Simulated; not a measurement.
## Two runs on ZnS

System: ZnS (2 atoms in the cell).
Method of run 1: DFT PBE, scalar-relativistic, plane waves, PAW, no spin polarisation.

The structure derives from an entry of the Crystallography Open Database. Text and figures count atoms from 1; the logs count them from 0 in places.

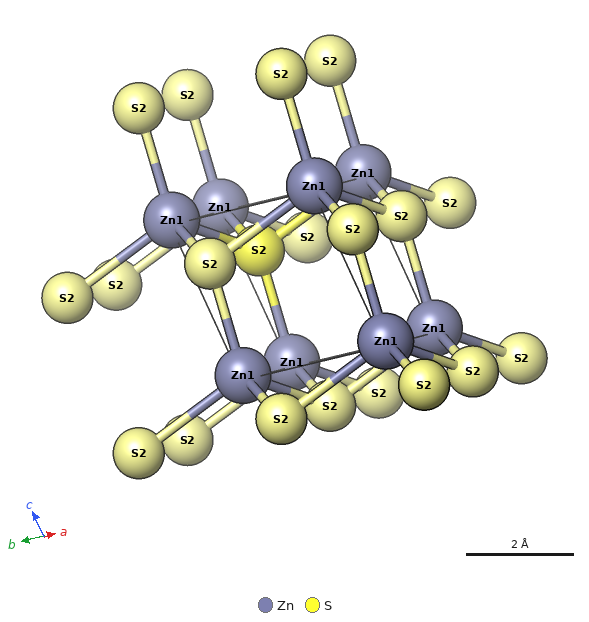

Fig. 1: The structure (ball-and-stick view of the cell of the calculation, seen at an oblique angle; neighbours outside the cell are drawn fainter; atoms are numbered from 1 in the order of the input). An atom can appear more than once, as a periodic image. Near neighbours in the periodic cell (some may lie outside the picture): Zn has 4 S at 2.20 to 2.49 Å; S has 4 Zn at 2.20 to 2.49 Å.

## Input, run 1
```yaml
crystal:
  lattice:
    - [0.0, 2.7215639846, 2.7215639846]
    - [2.7215639846, 0.0, 2.7215639846]
    - [2.7215639846, 2.7215639846, 0.0]
  atoms:
    - { symbol: Zn, position: [0.0128910761, -0.0190047131, 0.026508407] }
    - { symbol: S, position: [0.7371089239, 0.7690047131, 0.723491593] }
basis:
  ecutwfc: 420
kpoints:
  mp_grid: { grid: [8, 8, 8] }
hamiltonian:
  xc: pbe
scf:
  occupations: { method: gaussian, width: 0.05 }
output:
  forces: true
  stress: true
  eigenvalues: true
```

Command:
```bash
dft run input.yaml --threads 2 --pin off --max-ram 5120MiB --backend cpu --events-out ev --progress --plain --runs-dir out
```

Hardware: 2 threads of AMD EPYC (Zen 5), 16 GiB of memory available, shared host.

## Output, shortened to warnings, some set-up lines, iterations and results (run 1)
```
Basis set: ecut = 420 eV, 749 PW (Γ), exchange–correlation on 54×54×54 points (8 copies of the dense FFT grid, shifted against one another)
Symmetry: 1 space group operations
k-points: 260 of 512 (time reversal used)
Initial density: superposition of atomic densities (neutral atoms: chi_scale 0, normalization atom), corrected by the library's trained network
[...]
SCF iter   1: F=—  HF=-4222.597391 eV  |F-HF|=—  |Δ(HF+E_count)|=         —  Δρ=6.60e-4  dr2=2.05e-4  ethr=1.77e-3  ⟨swp⟩=5.6  Hψ=20423  notcnv=0
SCF iter   2: F=—  HF=-4222.597482 eV  |F-HF|=—  |Δ(HF+E_count)|=   9.17e-5  Δρ=4.54e-4  dr2=4.05e-5  ethr=1.14e-6  ⟨swp⟩=2.6  Hψ=8199  notcnv=0
SCF iter   3: F=—  HF=-4222.597510 eV  |F-HF|=—  |Δ(HF+E_count)|=   2.78e-5  Δρ=1.76e-4  dr2=6.78e-6  ethr=2.25e-7  ⟨swp⟩=2.0  Hψ=5455  notcnv=0
SCF iter   4: F=—  HF=-4222.597520 eV  |F-HF|=—  |Δ(HF+E_count)|=   9.46e-6  Δρ=7.81e-5  dr2=1.17e-6  ethr=3.77e-8  ⟨swp⟩=2.0  Hψ=5461  notcnv=0
SCF iter   5: F=—  HF=-4222.597523 eV  |F-HF|=—  |Δ(HF+E_count)|=   3.47e-6  Δρ=2.62e-5  dr2=1.97e-7  ethr=6.52e-9  ⟨swp⟩=2.0  Hψ=5720  notcnv=0
SCF iter   6: F=-4222.597524 eV  HF=-4222.597524 eV  |F-HF|=1.01e-8  |Δ(HF+E_count)|=   4.41e-7  Δρ=4.18e-6  dr2=3.10e-9  ethr=5.56e-10  ⟨swp⟩=5.1  Hψ=16318  notcnv=0
SCF 1 converged in 6 iterations: F = -4222.597524 eV  dr2 = 3.10e-9
SCF converged after 6 iterations
Free energy (F): -4222.597524 eV
Harris-Foulkes:  -4222.597524 eV  (|F-HF|=1.01e-8)
Internal energy: -4222.597524 eV  (E = F + TS)
E sigma→0 (E₀):  -4222.597524 eV
Fermi energy:    6.585980 eV
--- Per-component energies (eV) ---
  E_band       = 0.404904
  E_kinetic    = 238.167037
  E_local      = -2059.222103  (includes V_loc(G=0)·N_el)
  E_nonlocal   = 642.693954
  E_hartree    = 860.180277
  E_xc         = -234.298040
  E_vxc        = -139.398348  (∫ρ·V_xc dr)
  E_paw        = -2428.444019  (= ΣΔE_a)
  E_vpaw       = -402.196169  (= ΣTr[D̂ρ^β])
  E_aug_tail   = -0.000354  (compensation charges beyond the density's cutoff)
  E_ewald      = -1241.674276
  E_smearing   = -0.000000  (= −TS)
  E_closure    = 0.000000  (closes the sum)
  Σ components = -4222.597524   (vs F -4222.597524, Δ=0.00e0)
--- Forces (eV/Å), atoms counted from 1 ---
  atom   1  Zn    -0.41769531    -1.16075438     0.40570320
  atom   2  S      0.41769757     1.16076595    -0.40570478
  max |Σ_I F_I| component: 1.16e-5 eV/Å
--- Stress (GPa, compression-positive) ---
        2.032107       1.452275      -4.492608
        1.452275       0.713017      -1.499843
       -4.492608      -1.499843       2.054292
  P = ⅓ Tr σ = 1.5998 GPa (15.998 kbar)
```

The input of run 2 differs as follows (lines with − go, lines with + come):
```diff
-    - { symbol: Zn, position: [0.0128910761, -0.0190047131, 0.026508407] }
-    - { symbol: S, position: [0.7371089239, 0.7690047131, 0.723491593] }
+    - { symbol: Zn, position: [-3.4808e-06, -2.5471e-06, 8.2211e-06], spin: -0.5 }
+    - { symbol: S, position: [0.7500034808, 0.7500025471, 0.7499917789], spin: 2.0 }
+magnetization:
+  spin_polarized: true
```

How does run 2 compare with run 1?

With the same functional and potentials, run 2 lies 68.3 meV per atom lower. The gap on the mesh goes from 1.93 to 2.02 eV. The pressure goes from 1.60 to 0.02 GPa. The largest force goes from 1.299 to 0.000 eV/Å. With spin allowed, the absolute moment of the cell comes to 0.00 μB. The SCF takes 15 iterations against 6. The irreducible k-points go from 260 to 29. The two runs start from different initial densities, which also moves the count.

## Output, shortened to warnings, some set-up lines, iterations and results (run 2)
```
Warning: the atoms were moved onto the symmetric positions of the space group found under crystal.symmetry.tolerance 1.0e-5 (fractional; no operation is sought that the atoms, as they stand in a round, miss by more than twice it, and no atom is moved by as much as it), and the run uses the moved positions. Before a round's move an operation carried an atom to 4.51e-5 Å from where it should land, …
WARN: the starting moments were not kept: the SCF closed with an absolute magnetisation of 1.2e-6 μB, where they sum to 2.5 μB in size (2 sites). That is at most 0.1 of that sum. Measured as dr2_m measures the in/out step, that magnetisation stands 2.9e-13 eV from none, at or under the dr2_threshold of 1.0e-7 eV: it is no larger than a step whose dr2_m would equal this threshold. The system may …
Basis set: ecut = 420 eV, 749 PW (Γ), exchange–correlation on 54×54×54 points (8 copies of the dense FFT grid, shifted against one another)
Symmetry: 24 space group operations
k-points: 29 of 512 (time reversal used)
Initial density: superposition of atomic densities (chi_scale 0.1, normalization cell, long waves kept (reshape's long-wave potential 0.00 eV rms))
[...]
SCF iter   1: F=—  HF=-4222.045710 eV  |F-HF|=—  |Δ(HF+E_count)|=         —  Δρ=6.21e-2 (↑6.21e-2 ↓5.19e-2)  dr2=3.63e-1  dr2_m=1.07e0  M=0.000 μB ∫|m|=0.334 μB  β_m=0.30  …
SCF iter   2: F=—  HF=-4222.349479 eV  |F-HF|=—  |Δ(HF+E_count)|=   3.04e-1  Δρ=4.18e-2 (↑4.18e-2 ↓3.89e-2)  dr2=1.03e-1  dr2_m=5.64e-1  M=0.000 μB ∫|m|=0.256 μB  β_m=0.30  …
SCF iter   3: F=—  HF=-4222.525388 eV  |F-HF|=—  |Δ(HF+E_count)|=   1.76e-1  Δρ=2.96e-2 (↑2.96e-2 ↓2.77e-2)  dr2=1.34e-2  dr2_m=2.97e-1  M=0.000 μB ∫|m|=0.197 μB  β_m=0.30  …
SCF iter   4: F=—  HF=-4222.622746 eV  |F-HF|=—  |Δ(HF+E_count)|=   9.74e-2  Δρ=2.09e-2 (↑2.09e-2 ↓2.04e-2)  dr2=1.65e-3  dr2_m=1.57e-1  M=0.000 μB ∫|m|=0.152 μB  β_m=0.30  …
SCF iter   5: F=—  HF=-4222.674144 eV  |F-HF|=—  |Δ(HF+E_count)|=   5.14e-2  Δρ=1.52e-2 (↑1.49e-2 ↓1.52e-2)  dr2=1.10e-4  dr2_m=8.35e-2  M=0.000 μB ∫|m|=0.117 μB  β_m=0.30  …
[... 6 lines ...]
SCF iter  12: F=—  HF=-4222.734177 eV  |F-HF|=—  |Δ(HF+E_count)|=   9.37e-6  Δρ=3.16e-5 (↑3.16e-5 ↓3.04e-5)  dr2=9.00e-7  dr2_m=3.36e-9  M=0.000 μB ∫|m|=0.000 μB  β_m=0.75  …
SCF iter  13: F=—  HF=-4222.734177 eV  |F-HF|=—  |Δ(HF+E_count)|=   5.04e-7  Δρ=4.00e-6 (↑3.97e-6 ↓4.00e-6)  dr2=1.83e-8  dr2_m=2.16e-9  M=0.000 μB ∫|m|=0.000 μB  β_m=0.74  …
SCF iter  14: F=—  HF=-4222.734177 eV  |F-HF|=—  |Δ(HF+E_count)|=  9.53e-10  Δρ=6.21e-7 (↑5.27e-7 ↓6.21e-7)  dr2=1.86e-10  dr2_m=8.26e-11  M=0.000 μB ∫|m|=0.000 μB  β_m=0.87  …
SCF iter  15: F=-4222.734177 eV  HF=-4222.734177 eV  |F-HF|=1.82e-12  |Δ(HF+E_count)|=  2.06e-10  Δρ=6.46e-8 (↑6.11e-8 ↓6.46e-8)  dr2=5.29e-13  dr2_m=1.36e-12  M=0.000 μB …
SCF 1 converged in 15 iterations: F = -4222.734177 eV  dr2 = 5.29e-13
WARN: the starting moments were not kept: the SCF closed with an absolute magnetisation of 1.2e-6 μB, where they sum to 2.5 μB in size (2 sites). That is at most 0.1 of that sum. Measured as dr2_m measures the in/out step, that magnetisation stands 2.9e-13 eV from none, at or under the …
SCF converged after 15 iterations
Magnetization: 0.0000 μB (9.0000 up, 9.0000 down)
Absolute magnetization: 0.0000 μB (∫|ρ↑−ρ↓|, with the PAW one-centre terms)
Spin contamination: 0.0000 ħ² per cell (⟨S²⟩ above its minimum at these occupations)
Per-site moments (μB) at R_I (Å): [(-9.900221966076147e-8, 0.9722392138339646), (-8.174992178974944e-8, 0.9722392138339646)]
Free energy (F): -4222.734177 eV
Harris-Foulkes:  -4222.734177 eV  (|F-HF|=1.82e-12)
Internal energy: -4222.734177 eV  (E = F + TS)
E sigma→0 (E₀):  -4222.734177 eV
Fermi energy:    6.517491 eV
--- Per-component energies (eV) ---
  E_band       = 1.386068
  E_kinetic    = 237.804087
  E_local      = -2055.018776  (includes V_loc(G=0)·N_el)
  E_nonlocal   = 642.907223
  E_hartree    = 858.809366
  E_xc         = -234.113998
  E_vxc        = -139.168547  (∫ρ·V_xc dr)
  E_paw        = -2428.752364  (= ΣΔE_a)
  E_vpaw       = -402.756291  (= ΣTr[D̂ρ^β])
[...]
```

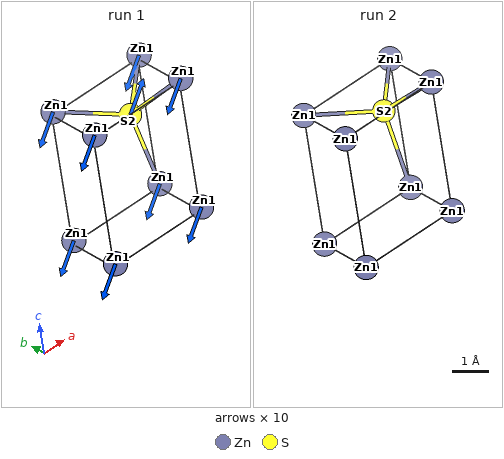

Fig. 2: The two input geometries at one scale (ball-and-stick view of the cell of the calculation, seen slightly off an axis). The blue arrows on the first give the shifts of the atoms relative to the cell, with their mean removed, magnified 10 times. The largest moves, 0.11 Å, are those of Zn1 and S2. By element the largest moves are Zn 0.11 Å, S 0.11 Å. (The mean shift of all atoms is removed.) The lattice vectors keep their values. Among the contacts that change: Zn1–S2 2.195 → 2.357 Å.

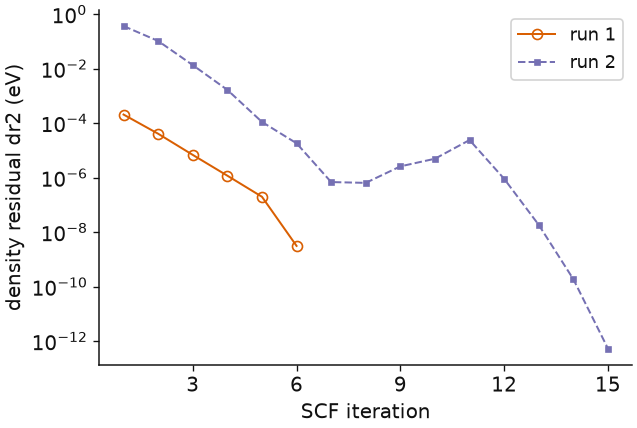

Fig. 3: Convergence of the two runs: density residual dr2 against the SCF iteration. Run 1 takes 6 iterations in all, and run 2 takes 15.

## The two runs side by side

```tsv
quantity	run 1	run 2
outcome	converged	converged
free energy per atom (eV)	−2111.2988	−2111.3671
gap on the mesh (eV)	1.93	2.02
pressure (GPa)	1.60	0.02
largest force (eV/Å)	1.299	0.000
SCF iterations	6	15
irreducible k-points	260	29
plane waves at Γ	749	749
net moment of the cell (μB)	–	0.00
absolute moment of the cell (μB)	–	0.00
wall time (shared host)	1.8 s	0.97 s
```

For run 2: Warnings: starting moments were lost or changed; the structure was made exactly symmetric.
